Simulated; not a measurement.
**Single-point calculation, with input and output: Al6Ga5P11**

The run: single-point calculation of Al6Ga5P11 (slab, 22 atoms in the cell). Method and program: DFT PBEsol, scalar-relativistic, plane waves, PAW, no spin polarisation.

The structure derives from a Materials Project entry. The run did not end well. It belongs to a series of runs on one base structure; here: max iter: 5.

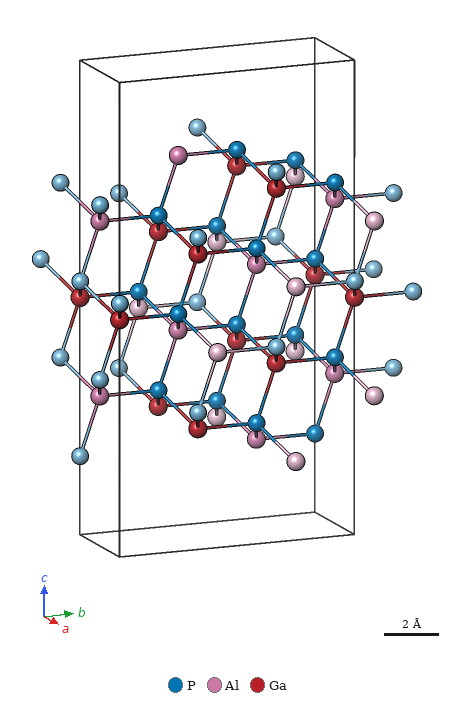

Fig. 1: The input geometry (ball-and-stick view of the cell of the calculation, with the vacuum cut short, seen slightly off an axis; neighbours outside the cell are drawn fainter). An atom can appear more than once, as a periodic image.

### What the run reported

```csv
quantity,value
outcome,not converged
hardware,"2 threads of Intel Xeon (Granite Rapids), 32 GiB of memory available, shared host"
wall time,29 s (CPU time 56 s)
peak memory,1.5 GiB
```

The run did not converge: “did not converge after 5 iterations: dr2 = 1.01e-2 (threshold 1.00e-7), under the density mixer `msr1`, which `scf.mixing.algorithm: auto` chose by the deck's other keys (type `scf.mixing.algorithm: msr1` to keep it) …” Its last values are not results.

### Input file
```yaml
crystal:
  lattice:
    - [3.8590823643, 0.0, 0.0]
    - [0.0, 9.4497706304, 0.0]
    - [0.0, 0.0, 26.1345385025]
  atoms:
    - { symbol: P, position: [0.5, 0.9168800115, 0.2869765617] }
    - { symbol: Al, position: [0.5, 0.6667729309, 0.2870313701] }
    - { symbol: Ga, position: [0.0, 0.3335458618, 0.329630577] }
    - { symbol: P, position: [0.0, 0.5834387812, 0.3296853854] }
    - { symbol: P, position: [0.5, 0.2504258733, 0.3721749753] }
    - { symbol: Al, position: [0.5, 0.0003187927, 0.3722297838] }
    - { symbol: Ga, position: [0.0, 0.6670917236, 0.4148289906] }
    - { symbol: P, position: [0.0, 0.9169846429, 0.4148837991] }
    - { symbol: P, position: [0.5, 0.5839717351, 0.4573733889] }
    - { symbol: Al, position: [0.5, 0.3338646544, 0.4574281974] }
    - { symbol: Ga, position: [0.0, 0.0006375853, 0.5000274042] }
    - { symbol: P, position: [0.0, 0.2505305047, 0.5000822127] }
    - { symbol: P, position: [0.5, 0.9175175968, 0.5425718026] }
    - { symbol: Al, position: [0.5, 0.6674105162, 0.5426266111] }
    - { symbol: Ga, position: [0.0, 0.3341834471, 0.5852258179] }
    - { symbol: P, position: [0.0, 0.5840763665, 0.5852806264] }
    - { symbol: P, position: [0.5, 0.2510634586, 0.6277702162] }
    - { symbol: Al, position: [0.5, 0.000956378, 0.6278250247] }
    - { symbol: Ga, position: [0.0, 0.6677293089, 0.6704242315] }
    - { symbol: P, position: [0.0, 0.9176222283, 0.67047904] }
    - { symbol: P, position: [0.5, 0.5846093204, 0.7129686299] }
    - { symbol: Al, position: [0.5, 0.3345022398, 0.7130234383] }
basis:
  ecutwfc: 420
kpoints:
  mp_grid: { grid: [7, 3, 1] }
hamiltonian:
  xc: pbesol
scf:
  occupations: { method: gaussian, width: 0.05 }
  max_iter: 5
output:
  forces: true
  stress: true
  eigenvalues: true
efield:
  axis: 3
  dipole_correction: true
  ramp_width: 0.04
```

Run as:
```bash
dft run input.yaml --threads 2 --pin off --max-ram 5120MiB --backend cpu --events-out ev --progress --plain --runs-dir out
```

### The program's output
```
Engine: dft, x86_64-unknown-linux-gnu
Pseudopotentials: kind: paw
Pseudopotential: P, paw, valence charge 5, recommended cutoff 420 eV (normal), P.paw
Pseudopotential: Al, paw, valence charge 3, recommended cutoff 420 eV (normal), Al.paw
Pseudopotential: Ga, paw, valence charge 13, recommended cutoff 420 eV (normal), Ga.paw
Functional definition: PBEsol
  exchange = pbesol_x
  correlation = pbesol_c
Crystal: 22 atoms, lattice volume = 953.060 Å³
Basis set: ecut = 420 eV, 18653 PW (Γ), exchange–correlation on 54×128×360 points (8 copies of the dense FFT grid, shifted against one another)
Bands: 91, of which v1, the nominal top of the filled ones, is band 69 counted from 1 (68 counted from 0)
Symmetry: 2 space group operations
Space group: Pm (ITA 6), of the structure as read, at distance tolerance 9.8e-5 Å
k-points: 8 of 21 (time reversal used)
Non-local potential: P, projectors of the file, l = 0: 2, l = 1: 2, l = 2: 2
Non-local potential: Al, projectors of the file, l = 0: 2, l = 1: 2, l = 2: 1
Non-local potential: Ga, projectors of the file, l = 0: 2, l = 1: 2, l = 2: 3, l = 3: 1
PAW form: soft (Blöchl's): semilocal exchange-correlation on the pseudo side does not see the compensation charge
PAW frozen core: P, regenerated for the run's functional, and the local potential with it (the file was generated under x = pbe(κ = 0.804, μ = 0.2195149727645171), c = pbe(β = 0.06672455060314922))
PAW frozen core: Al, regenerated for the run's functional, and the local potential with it (the file was generated under x = pbe(κ = 0.804, μ = 0.2195149727645171), c = pbe(β = 0.06672455060314922))
PAW frozen core: Ga, regenerated for the run's functional, and the local potential with it (the file was generated under x = pbe(κ = 0.804, μ = 0.2195149727645171), c = pbe(β = 0.06672455060314922))
PAW one-centre angular grid: P, 110 points (default); XC on 64 Gauss nodes
PAW one-centre angular grid: Al, 110 points (default); XC on 64 Gauss nodes
PAW one-centre angular grid: Ga, 590 points (default); XC on 64 Gauss nodes
Initial density: superposition of atomic densities (neutral atoms: chi_scale 0, normalization atom), corrected by the library's trained network
Initial wavefunctions: pseudopotential atomic-orbital guess
Functional: x = pbesol(κ = 0.804, μ = 0.12345679012345678), c = pbesol(β = 0.046)
SCF iter   1: F=—  HF=-30005.801266 eV  |F-HF|=—  |Δ(HF+E_count)|=         —  Δρ=3.30e-3  dr2=3.00e-1  ethr=1.77e-3  p=-0.181 e·Å  D=-3.43e-2 V/Å  ΔV_dip=0.90 eV  dr2_dipole=3.43e-3  V_vac-E_F(+/−)=5.20/4.31 eV  ⟨swp⟩=8.8  Hψ=3900  notcnv=0  defer=78
efield: sawtooth ramp at fractional position 0.9800 (placed from the atoms, in the widest stretch of the axis that holds none; the zero of the levels goes with the place), width 0.0400; the density the first Hamiltonian is built on has a dipole p = -0.181 e·Å; the dipole correction subtracts the counter field D = -3.43e-2 V/Å, which shifts the + side's vacuum level by +0.90 eV against the − side's; the planar-averaged density in the ramp window peaks in size at 2.3e-5 e/Å³
preconditioner: auto → LDOS  [metal: Δε(μ)=0.041 eV  Ē_g=11.397 eV  σ=0.050 eV  W_gap=0.42  n_scr=118 (ndim 8)  ℏωp=14.1 eV  f_vac=0.461  D(μ)=9.04/eV (n_scr^D=28)  β→1.0]
SCF iter   2: F=—  HF=-30005.763773 eV  |F-HF|=—  |Δ(HF+E_count)|=   3.75e-2  Δρ=2.22e-3  dr2=3.59e-1  ethr=2.17e-4  p=-0.263 e·Å  D=-4.99e-2 V/Å  ΔV_dip=1.30 eV  dr2_dipole=2.50e-1  V_vac-E_F(+/−)=5.32/4.01 eV  ⟨swp⟩=3.4  Hψ=1284  notcnv=0  defer=121
SCF iter   3: F=—  HF=-30005.742068 eV  |F-HF|=—  |Δ(HF+E_count)|=   2.17e-2  Δρ=1.09e-3  dr2=5.89e-2  ethr=2.17e-4  p=-0.231 e·Å  D=-4.38e-2 V/Å  ΔV_dip=1.14 eV  dr2_dipole=1.08e-2  V_vac-E_F(+/−)=5.28/4.13 eV  ⟨swp⟩=15.0  Hψ=6441  notcnv=0
SCF iter   4: F=—  HF=-30005.741612 eV  |F-HF|=—  |Δ(HF+E_count)|=   4.56e-4  Δρ=9.15e-4  dr2=6.35e-2  ethr=4.27e-5  p=-0.246 e·Å  D=-4.66e-2 V/Å  ΔV_dip=1.22 eV  dr2_dipole=4.16e-2  V_vac-E_F(+/−)=5.30/4.08 eV  ⟨swp⟩=10.1  Hψ=4833  notcnv=0
SCF iter   5: F=—  HF=-30005.736686 eV  |F-HF|=—  |Δ(HF+E_count)|=   4.93e-3  Δρ=3.76e-4  dr2=1.01e-2  ethr=4.27e-5  p=-0.239 e·Å  D=-4.53e-2 V/Å  ΔV_dip=1.18 eV  dr2_dipole=5.75e-3  V_vac-E_F(+/−)=5.27/4.09 eV  ⟨swp⟩=9.6  Hψ=4704  notcnv=0
```

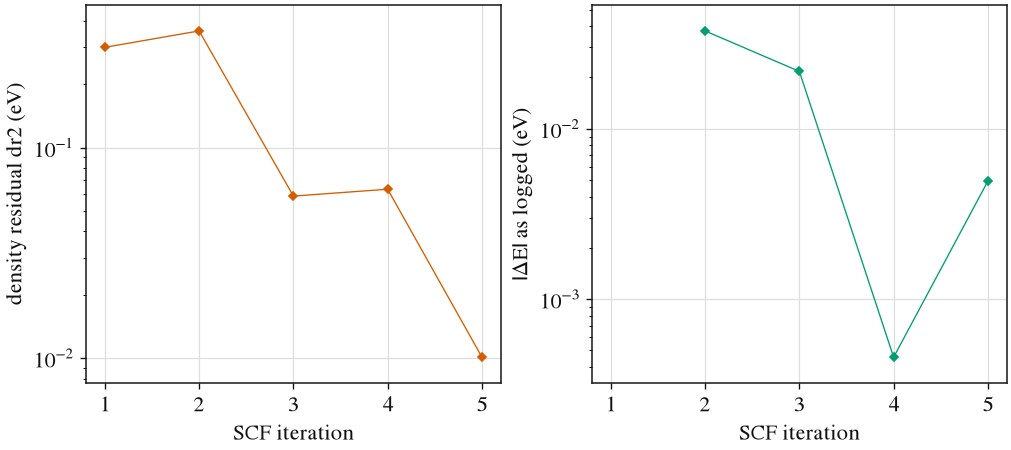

Fig. 2: Convergence of the self-consistent field: density residual dr2 and size of the energy change against the SCF iteration. The residual is still falling at the last step (down to 0.01), so the run was stopped before it got there.

```
Error: did not converge after 5 iterations: dr2 = 1.01e-2 (threshold 1.00e-7), under the density mixer `msr1`, which `scf.mixing.algorithm: auto` chose by the deck's other keys (type `scf.mixing.algorithm: msr1` to keep it); raise `scf.max_iter`, which need not help a stalled SCF, or adjust the mixing (`scf.mixing`) or, under a smearing, its width (`scf.occupations.width`, in either direction: another width is another result); this SCF holds its density and magnetisation to the symmetry operations that it keeps, and cannot end on a state that breaks one of them: if the state sought breaks one, re-run with `crystal.symmetry.detect: false`, without `crystal.symmetry.time_reversal: true`, on a non-collinear deck whose state breaks time reversal, with `crystal.symmetry.time_reversal: false` beside it (there exact exchange or a DFT+U term alone can polarise the run; a magnetic state wants starting moments), where the deck allows it (that run may end on another state, and need not converge either); this run sums exchange and correlation on more points than the dense box has (`basis.xc_grid`), where a deck that converges on the dense box may not converge: try another level (where the key is left out runs that use forces, runs that use the stress, dielectric runs by a finite field, finite-displacement phonons, runs of phonons.displacement_patterns under a GGA or a meta-GGA, phonons by method: dfpt, dielectric runs by the response, runs on support functions, runs on PAW files under a meta-GGA or a hybrid on one, runs at kind: all_electron or under a hybrid on a GGA, runs under a text's formulas of a gradient, and runs on PAW files that evaluate rPW86 or Becke's exchange or LYP's correlation can take a finer level, which can go by the root key accuracy; a number is taken as typed), or, where it is served, `1`, the dense box, on which forces and the stress change with where the atoms sit on the grid; a lower level also moves a field's Born charges, by the response (dielectric, § Limitations, in the input reference) or by a finite field; under a meta-GGA, try another mixer (`scf.mixing.algorithm: anderson` or `broyden`); mind that the stability of the state on which such a run converges can go unchecked at the default of `scf.lower_state_search`; see `basis.xc_grid`, Limitations — the other mixer that `auto` picks from is left to try (`scf.mixing.algorithm: broyden`); it can need more iterations, either can converge an SCF that the other leaves open, and the two can end on different states; the input reference at `scf.mixing.algorithm` says more, and from which start to try it
```
